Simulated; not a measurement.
Elastic-constant calculation of ZrN (part 2 of 2)

Continued. System: ZrN (Fm-3m, 2 atoms in the cell). Method: DFT, LDA, plane waves, PAW, Ueff = 3 eV on Zr d, no spin polarisation; cutoff 420 eV, 5×5×5 k-mesh, Fermi–Dirac smearing of 0.1 eV. The structure derives from an entry of the Crystallography Open Database. The settings are looser than a standard set-up, so the numbers are not reference values.

Geometry of the input (Å; fractional positions):
```
0.0000  2.2624  2.2624
2.2624  0.0000  2.2624
2.2624  2.2624  0.0000
Zr 0.5000  0.5000  0.5000
N  0.0000  0.0000  0.0000
```

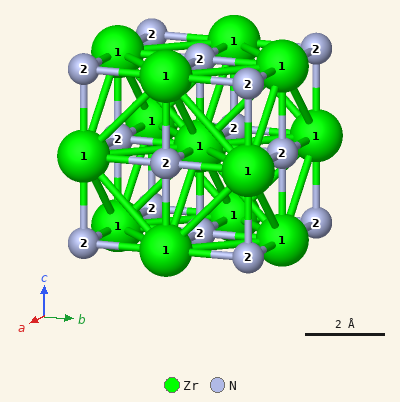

Fig. 1: The structure (ball-and-stick view of the cell 4 times as large as that of the calculation, set on its symmetry axes, seen slightly off an axis; atoms are numbered from 1 in the order of the input).

## What the program printed, continued
```
SCF iter   1: F=—  HF=-4455.372691 eV  |F-HF|=—  |Δ(HF+E_count)|=         —  Δρ=5.95e-4  dr2=7.32e-5  ethr=3.12e-7  ⟨swp⟩=2.3  Hψ=2236  notcnv=0
preconditioner: auto → none  [insulator: Δε(μ)=0.469 eV  Ē_g=19.153 eV  σ=0.100 eV  W_gap=0.50  n_scr=8 (ndim 8)  ℏωp=29.9 eV  f_vac=0.000  D(μ)=1.06/eV (n_scr^D=14)  ε∞_Penn≈3.4]
SCF iter   2: F=—  HF=-4455.372671 eV  |F-HF|=—  |Δ(HF+E_count)|=   2.09e-5  Δρ=2.19e-4  dr2=7.91e-6  ethr=3.12e-7  ⟨swp⟩=2.4  Hψ=586  notcnv=0
SCF iter   3: F=—  HF=-4455.372671 eV  |F-HF|=—  |Δ(HF+E_count)|=   6.14e-7  Δρ=6.65e-5  dr2=9.71e-7  ethr=4.65e-8  ⟨swp⟩=2.3  Hψ=553  notcnv=0
SCF iter   4: F=—  HF=-4455.372672 eV  |F-HF|=—  |Δ(HF+E_count)|=   6.27e-7  Δρ=3.14e-5  dr2=1.90e-7  ethr=5.71e-9  ⟨swp⟩=2.0  Hψ=462  notcnv=0
SCF iter   5: F=—  HF=-4455.372672 eV  |F-HF|=—  |Δ(HF+E_count)|=   2.07e-8  Δρ=8.57e-6  dr2=1.49e-8  ethr=1.12e-9  ⟨swp⟩=1.9  Hψ=407  notcnv=0
SCF iter   6: F=—  HF=-4455.372672 eV  |F-HF|=—  |Δ(HF+E_count)|=   2.92e-9  Δρ=1.33e-6  dr2=3.93e-10  ethr=8.79e-11  ⟨swp⟩=1.9  Hψ=404  notcnv=0
SCF iter   7: F=—  HF=-4455.372672 eV  |F-HF|=—  |Δ(HF+E_count)|=  1.06e-10  Δρ=7.59e-8  dr2=1.03e-12  ethr=2.31e-12  ⟨swp⟩=2.3  Hψ=456  notcnv=0
SCF iter   8: F=-4455.372672 eV  HF=-4455.372672 eV  |F-HF|=1.82e-12  |Δ(HF+E_count)|=  1.82e-12  Δρ=1.39e-8  dr2=4.29e-14  ethr=1.00e-12  ⟨swp⟩=4.6  Hψ=1213  notcnv=0
SCF 6 converged in 8 iterations: F = -4455.372672 eV  dr2 = 4.29e-14
iter 1 solved again at ethr=1.30e-9 eV; its pass at ethr=3.10e-3 eV (dr2=2.21e-7 eV) is discarded
SCF iter   1: F=—  HF=-4455.372672 eV  |F-HF|=—  |Δ(HF+E_count)|=         —  Δρ=5.36e-5  dr2=1.63e-7  ethr=1.30e-9  ⟨swp⟩=2.6  Hψ=2182  notcnv=0
SCF iter   2: F=—  HF=-4455.372672 eV  |F-HF|=—  |Δ(HF+E_count)|=   3.46e-8  Δρ=2.88e-5  dr2=9.84e-8  ethr=9.57e-10  ⟨swp⟩=2.0  Hψ=472  notcnv=0
SCF iter   3: F=—  HF=-4455.372672 eV  |F-HF|=—  |Δ(HF+E_count)|=   3.09e-9  Δρ=1.66e-5  dr2=1.74e-8  ethr=5.79e-10  ⟨swp⟩=2.0  Hψ=452  notcnv=0
SCF iter   4: F=—  HF=-4455.372672 eV  |F-HF|=—  |Δ(HF+E_count)|=   4.88e-9  Δρ=7.14e-6  dr2=2.65e-9  ethr=1.02e-10  ⟨swp⟩=2.0  Hψ=452  notcnv=0
SCF iter   5: F=—  HF=-4455.372672 eV  |F-HF|=—  |Δ(HF+E_count)|=   1.47e-9  Δρ=1.56e-6  dr2=1.44e-10  ethr=1.56e-11  ⟨swp⟩=2.3  Hψ=450  notcnv=0
SCF iter   6: F=—  HF=-4455.372672 eV  |F-HF|=—  |Δ(HF+E_count)|=  1.33e-10  Δρ=1.60e-7  dr2=1.59e-12  ethr=8.48e-13 (applied; sched 1.00e-12)  ⟨swp⟩=2.1  Hψ=475  notcnv=0
SCF iter   7: F=-4455.372672 eV  HF=-4455.372672 eV  |F-HF|=9.09e-13  |Δ(HF+E_count)|=    0.00e0  Δρ=9.26e-9  dr2=3.54e-15  ethr=1.00e-12  ⟨swp⟩=3.0  Hψ=1401  notcnv=0
SCF 7 converged in 7 iterations: F = -4455.372672 eV  dr2 = 3.54e-15
SCF iter   1: F=—  HF=-4455.373677 eV  |F-HF|=—  |Δ(HF+E_count)|=         —  Δρ=1.16e-5  dr2=4.05e-9  ethr=1.00e-12  ⟨swp⟩=9.9  Hψ=2664  notcnv=0
preconditioner: auto → none  [insulator: Δε(μ)=0.512 eV  Ē_g=19.154 eV  σ=0.100 eV  W_gap=0.52  n_scr=8 (ndim 8)  ℏωp=29.9 eV  f_vac=0.000  D(μ)=1.06/eV (n_scr^D=14)  ε∞_Penn≈3.4]
SCF iter   2: F=—  HF=-4455.373677 eV  |F-HF|=—  |Δ(HF+E_count)|=   3.27e-9  Δρ=5.85e-6  dr2=2.04e-9  ethr=1.00e-12  ⟨swp⟩=2.5  Hψ=783  notcnv=0
SCF iter   3: F=—  HF=-4455.373677 eV  |F-HF|=—  |Δ(HF+E_count)|=  9.43e-10  Δρ=3.27e-6  dr2=1.12e-9  ethr=1.00e-12  ⟨swp⟩=2.5  Hψ=651  notcnv=0
SCF iter   4: F=—  HF=-4455.373677 eV  |F-HF|=—  |Δ(HF+E_count)|=  3.73e-11  Δρ=2.62e-7  dr2=4.15e-12  ethr=1.00e-12  ⟨swp⟩=2.0  Hψ=480  notcnv=0
SCF iter   5: F=—  HF=-4455.373677 eV  |F-HF|=—  |Δ(HF+E_count)|=  2.73e-12  Δρ=3.27e-8  dr2=9.78e-14  ethr=1.00e-12  ⟨swp⟩=3.0  Hψ=1377  notcnv=0
SCF iter   6: F=-4455.373677 eV  HF=-4455.373677 eV  |F-HF|=0.00e0  |Δ(HF+E_count)|=  9.09e-13  Δρ=6.44e-9  dr2=2.77e-15  ethr=1.00e-12  ⟨swp⟩=3.9  Hψ=973  notcnv=0
SCF 8 converged in 6 iterations: F = -4455.373677 eV  dr2 = 2.77e-15
SCF iter   1: F=—  HF=-4455.373677 eV  |F-HF|=—  |Δ(HF+E_count)|=         —  Δρ=1.16e-5  dr2=4.04e-9  ethr=1.00e-12  ⟨swp⟩=9.8  Hψ=2715  notcnv=0
SCF iter   2: F=—  HF=-4455.373677 eV  |F-HF|=—  |Δ(HF+E_count)|=   3.27e-9  Δρ=5.85e-6  dr2=2.04e-9  ethr=1.00e-12  ⟨swp⟩=2.4  Hψ=773  notcnv=0
SCF iter   3: F=—  HF=-4455.373677 eV  |F-HF|=—  |Δ(HF+E_count)|=  9.42e-10  Δρ=3.27e-6  dr2=1.12e-9  ethr=1.00e-12  ⟨swp⟩=2.4  Hψ=636  notcnv=0
SCF iter   4: F=—  HF=-4455.373677 eV  |F-HF|=—  |Δ(HF+E_count)|=  3.91e-11  Δρ=2.63e-7  dr2=4.16e-12  ethr=1.00e-12  ⟨swp⟩=2.0  Hψ=480  notcnv=0
SCF iter   5: F=—  HF=-4455.373677 eV  |F-HF|=—  |Δ(HF+E_count)|=  9.09e-13  Δρ=3.30e-8  dr2=9.90e-14  ethr=1.00e-12  ⟨swp⟩=3.0  Hψ=1377  notcnv=0
SCF iter   6: F=-4455.373677 eV  HF=-4455.373677 eV  |F-HF|=0.00e0  |Δ(HF+E_count)|=  1.82e-12  Δρ=6.51e-9  dr2=2.89e-15  ethr=1.00e-12  ⟨swp⟩=3.9  Hψ=979  notcnv=0
SCF 9 converged in 6 iterations: F = -4455.373677 eV  dr2 = 2.89e-15
SCF converged after 9 iterations
Free energy (F): -4455.374141 eV
Harris-Foulkes:  -4455.374141 eV  (|F-HF|=0.00e0)
Internal energy: -4455.343181 eV  (E = F + TS)
E sigma→0 (E₀):  -4455.358661 eV
Entropy (-TS):   -0.030960 eV (-15.480 meV/atom)
Fermi energy:    18.168834 eV
--- Per-component energies (eV) ---
  E_band       = -17.429985
  E_kinetic    = 469.962361
  E_local      = -604.876355  (includes V_loc(G=0)·N_el)
  E_nonlocal   = 128.768662
  E_hartree    = 181.138096
  E_xc         = -223.185876
  E_vxc        = -270.847769  (∫ρ·V_xc dr)
  E_hubbard    = -0.001006  (on-site DFT+U / exact-exchange correction)
  E_vhub       = -0.002012  (the Hubbard potential's part of the band-sum identity)
  E_paw        = -2966.619049  (= ΣΔE_a)
  E_vpaw       = -102.711179  (= ΣTr[D̂ρ^β])
  E_aug_tail   = 0.000113  (compensation charges beyond the density's cutoff)
  E_ewald      = -1440.980573
  E_core_change = 0.450445  (= ΣΔE_core)
  E_smearing   = -0.030960  (= −TS)
  E_closure    = 0.000000  (closes the sum)
  Σ components = -4455.374141   (vs F -4455.374141, Δ=0.00e0)
DFT+U double counting: amf (around mean field; hamiltonian.hubbard.double_counting)
--- Forces (eV/Å), atoms counted from 1 ---
  atom   1  Zr     0.00000000    -0.00000000     0.00000000
  atom   2  N     -0.00000000     0.00000000    -0.00000000
  max |Σ_I F_I| component: 3.93e-29 eV/Å
--- Stress (GPa, compression-positive) ---
       -0.086314       0.000000      -0.000000
        0.000000      -0.086314       0.000000
        0.000000       0.000000      -0.086314
  P = ⅓ Tr σ = -0.0863 GPa (-0.863 kbar)
--- Band table (eV; the first three rows and the last of 10) ---
  k-point 0: bands = ["-31.2255", "-8.8469", "-8.8469", "-8.8469", "1.8772", "15.4170", "15.4170", "15.4170", "17.6337", "17.6337", "17.6337", "19.7773", "19.7773"]
  k-point 1: bands = ["-31.1669", "-9.3544", "-8.8840", "-8.8840", "2.6928", "13.1094", "13.8393", "13.8393", "18.4141", "18.6972", "18.6972", "22.1625", "22.1625"]
  k-point 2: bands = ["-31.0708", "-10.0824", "-8.9428", "-8.9428", "4.0834", "10.6257", "12.4170", "12.4170", "20.3500", "20.8397", "20.8397", "23.8659", "25.5582"]
  k-point 9: bands = ["-31.0120", "-9.7783", "-9.4514", "-9.1981", "3.2127", "12.2182", "13.1353", "13.3657", "18.1889", "20.4989", "22.4965", "22.9931", "24.9466"]
Occupation matrices written to [file]
--- Elastic constants: 2 strain directions × 4 members + reference (group order 48) ---
  dense FFT box of the reference and of every strained cell: 24×24×24
  strains applied: 11, 23; error gains: componentwise 1.00 (the most a stress slope's error grows in a printed constant), spectral 1.73 (1 for all six strains in a standard setting)
  C = ∂σ_k/∂η_j (tension-positive GPa; Voigt order 11 22 33 23 13 12):
       474.556    187.064    187.064      0.000      0.000     -0.000
       187.064    474.556    187.064     -0.000      0.000      0.000
       187.064    187.064    474.556     -0.000     -0.000     -0.000
        -0.000      0.000      0.000    168.142      0.000     -0.000
         0.000     -0.000     -0.000     -0.000    168.142      0.000
         0.000     -0.000      0.000      0.000      0.000    168.142
  reference stress σ⁰ (GPa):      0.086      0.086      0.086     -0.000     -0.000     -0.000
  C* (energy form; C + prestress term) asymmetry max|C*_kj − C*_jk| = 8.527e-14 GPa — a small one proves nothing (zero by symmetry where the batch's group is 432, −43m or m−3m); a large one is finite-difference/SCF noise where every solve meets its electron count
  moduli (Voigt/Reuss/Hill, GPa): K = 282.89/282.89/282.89   G = 158.38/157.45/157.92   E = 399.43   ν = 0.265
  mechanically stable: yes (min eigenvalue of sym C = 168.14 GPa)
  strain η (Voigt 11):  stress-route row diagonal C_11 = 474.56 GPa, energy-path curvature d²(F+E_count+ΔE)/dδ²/Ω₀ = 475.90 GPa
    cells at ±δ against ±2δ: C11 476.54 and 482.49 GPa, apart by 1.25 % of the column's largest entry
         δ    σ_11 (GPa)             F (eV)   n_scf  n_hpsi   n_pw
    -1.000e-2      -5.0454       -4455.3704077       9    5340    461   relax 0 steps, max|allowed force component| 3.51e-29 eV/Å
    -5.000e-3      -2.3748       -4455.3732353       6    4620    461   relax 0 steps, max|allowed force component| 3.16e-30 eV/Å
     5.000e-3       2.3906       -4455.3730190       6    4765    467   relax 0 steps, max|allowed force component| 3.94e-31 eV/Å
     1.000e-2       4.6044       -4455.3703878       7    4147    469   relax 0 steps, max|allowed force component| 2.13e-29 eV/Å
  strain η (Voigt 23):  stress-route row diagonal C_44 = 168.14 GPa, energy-path curvature d²(F+E_count+ΔE)/dδ²/Ω₀ = 168.93 GPa
    cells at ±δ against ±2δ: C44 168.08 and 167.88 GPa, apart by 0.12 % of the column's largest entry
         δ    σ_23 (GPa)             F (eV)   n_scf  n_hpsi   n_pw
    -1.000e-2      -1.6788       -4455.3726718       8    6695    463   relax 0 steps, max|allowed force component| 2.84e-29 eV/Å
    -5.000e-3      -0.8404       -4455.3736767       6    7338    463   relax 0 steps, max|allowed force component| 8.05e-29 eV/Å
     5.000e-3       0.8404       -4455.3736766       6    7306    463   relax 0 steps, max|allowed force component| 3.18e-29 eV/Å
     1.000e-2       1.6788       -4455.3726718       7    6262    463   relax 0 steps, max|allowed force component| 2.72e-29 eV/Å
```

## File elastic.tsv
```
# convention: tension-positive GPa; Voigt order 11 22 33 23 13 12; engineering shear strains; stresses and constants hold the Pulay correction, whose part of sigma0, of c and of each member's stress the lines and columns named pulay_correction_..._gpa give (of
# sigma0_gpa = 8.6313975527e-2 8.6313975527e-2 8.6313975527e-2 -7.4115557858e-16 -3.7057778929e-16 -7.4115557858e-16
# pulay_correction_sigma0_gpa = -4.7861767941e-1 -4.7861767941e-1 -4.7861767941e-1 1.2440050300e-19 -0.0000000000e0 -9.0473093088e-20
# published_state_doubts = filled_band_counts_differ_across_k_points
# c_energy_asymmetry_gpa = 8.5265128291e-14
# group_order = 48
# error_gain_componentwise = 1.0000000000e0	error_gain_spectral = 1.7320508076e0
# k_voigt_gpa = 2.8289490354e2	k_reuss_gpa = 2.8289490354e2	k_hill_gpa = 2.8289490354e2
# g_voigt_gpa = 1.5838379417e2	g_reuss_gpa = 1.5745323503e2	g_hill_gpa = 1.5791851460e2
# youngs_gpa = 3.9943155011e2	poisson = 2.6467612465e-1
# min_eigenvalue_gpa = 1.6814238069e2	stable = true
# k	c_k1_gpa	c_k2_gpa	c_k3_gpa	c_k4_gpa	c_k5_gpa	c_k6_gpa	c_energy_k1_gpa	c_energy_k2_gpa	c_energy_k3_gpa	c_energy_k4_gpa	c_energy_k5_gpa	c_energy_k6_gpa	pulay_correction_c_k1_gpa	pulay_correction_c_k2_gpa	pulay_correction_c_k3_gpa	pulay_correction_c_k4_gpa	pu
```

Run time: the run behind this (2 atoms in its input) took 14 s on one thread of Arm Neoverse N1, with a peak memory of 0.27 GiB. Command: `dft run input.yaml --threads 1 --pin off --max-ram 2560MiB --backend cpu --events-out ev --progress --plain --runs-dir out`. The host was shared with other jobs. The program was a development build.
